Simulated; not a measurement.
```yaml
crystal:
  lattice:
    - [-2.75588, 5.51176, -2.75588]
    - [-5.51176, 2.75588, 2.75588]
    - [2.75588, 5.51176, 2.75588]
  atoms:
    - { symbol: Ca, position: [0.83333, 0.33333, 0.50000] }
    - { symbol: Ca, position: [0.16667, 0.66667, 0.50000] }
    - { symbol: Ca, position: [0.33333, 0.33333, 0.00000] }
    - { symbol: Ca, position: [0.50000, 0.00000, 0.50000] }
    - { symbol: Ca, position: [0.66667, 0.66667, 0.00000] }
    - { symbol: Ca, position: [0.00000, 0.00000, 0.00000] }
    - { symbol: F, position: [0.62500, 0.00000, 0.12500] }
    - { symbol: F, position: [0.95833, 0.33333, 0.12500] }
    - { symbol: F, position: [0.12500, 0.00000, 0.62500] }
    - { symbol: F, position: [0.29167, 0.66667, 0.12500] }
    - { symbol: F, position: [0.45833, 0.33333, 0.62500] }
    - { symbol: F, position: [0.79167, 0.66667, 0.62500] }
    - { symbol: F, position: [0.87500, 0.00000, 0.37500] }
    - { symbol: F, position: [0.20833, 0.33333, 0.37500] }
    - { symbol: F, position: [0.37500, 0.00000, 0.87500] }
    - { symbol: F, position: [0.54167, 0.66667, 0.37500] }
    - { symbol: F, position: [0.70833, 0.33333, 0.87500] }
    - { symbol: F, position: [0.04167, 0.66667, 0.87500] }
```

Space group Fm-3m; a structure from a database of computed crystals, not necessarily the ambient phase.

Computed with DFT PBE, scalar-relativistic, plane waves, PAW.

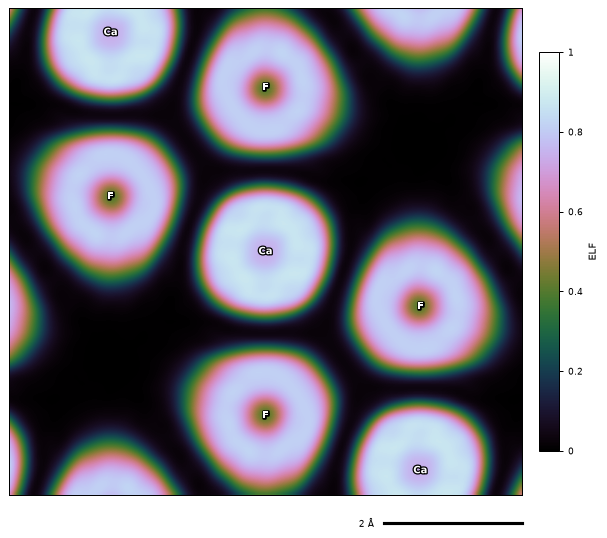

CaF₂. ELF on the (010) plane of the calculation cell.

In a PAW calculation such maps are meaningful between the atoms, not at the nuclei.

Describe what can be read from this map.

Atoms in the plane: Ca and F. Ca–F (2.39 Å): the ELF peaks at about 0.80 in the valence shell of F, 0.6 Å from its nucleus, and drops to about 0.05 between the two atoms: a closed-shell, largely ionic contact. The features right at Ca lie inside the PAW spheres, where the map follows smoothed inner orbitals and isn't to be read closely.

Does the calculation give a band gap?

It is gapped, with a Kohn–Sham gap of 7.1 eV on the k-point mesh (the band edges may lie off the mesh, which would make the gap smaller).

The PBE single point behind this (18 atoms in its input) took 4.3 s of wall time on 4 threads of Intel Xeon 6975P-C (Granite Rapids), with a peak memory of 0.91 GiB. Launch command: `dft run input.yaml --threads 4 --pin off --max-ram 10240MiB --backend cpu --events-out ev --progress --plain --runs-dir out`. The host was shared, and the program was a development build.
